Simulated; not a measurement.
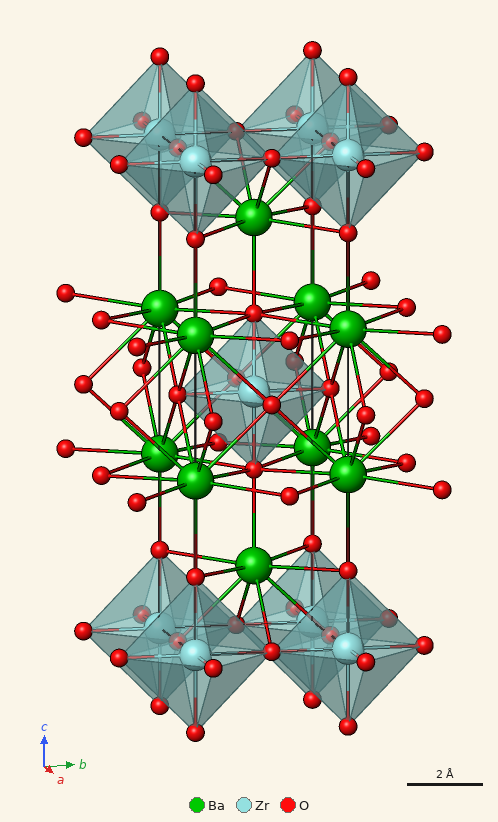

Structure drawing (polyhedral), viewed slightly off an axis. One conventional unit cell is framed, with atoms on its boundary repeated. A few atoms beyond the faces are included.

Ba2ZrO4, K₂NiF₄ type, space group I4/mmm (No. 139), a = 4.222 Å, b = 4.222 Å, c = 13.508 Å, α = 90.00°, β = 90.00°, γ = 90.00°. Provenance: a structure as deposited in the Crystallography Open Database. Earlier steps of the study may have refined or changed the cell and positions. The program was used for an electronic-structure calculation on it.

This one geometry was computed with an electronic-structure code (DFT, plane waves, PAW) at three levels of theory: PBEsol, r2SCAN and PBE.

Question: Which level gives the highest pressure at this volume, and what does that say about its equilibrium volume?

Answer: Highest: PBE (0.0 GPa), which points to the largest equilibrium volume. Lowest, with the smallest volume: PBEsol (-4.3 GPa). Levels within 0.5 GPa of each other can't be told apart.

Question: How does the band gap change with the level of theory?

Answer: PBEsol: a gap of 3.00 eV, indirect; PBE: a gap of 3.08 eV, indirect; r2SCAN: a gap of 3.57 eV, indirect.

Question: Collect the results in a table.

Answer:
| level | cutoff (eV) | k-mesh of the run's cell | gap (eV) | pressure (GPa) |
| --- | --- | --- | --- | --- |
| PBEsol | 420 | 8×8×8 | 3.00 | -4.3 |
| r2SCAN | 500 | 8×8×8 | 3.57 | -1.9 |
| PBE | 420 | 8×8×8 | 3.08 | 0.0 |

Gaps are taken on the k-mesh, the band path or extra points of each run.

Wall times with 7 atoms in the input: PBEsol single point, 2.5 min; PBE single point, 3.4 min; r2SCAN single point, 4.5 min. They ran on one thread of Intel Xeon Platinum 8259CL (Skylake/Cascade Lake). Launch command: `dft run input.yaml --threads 1 --pin off --max-ram 2560MiB --backend cpu --events-out ev --progress --plain --runs-dir out`. This isn't a like-for-like benchmark. The hosts were shared with other jobs. The program was a development build.
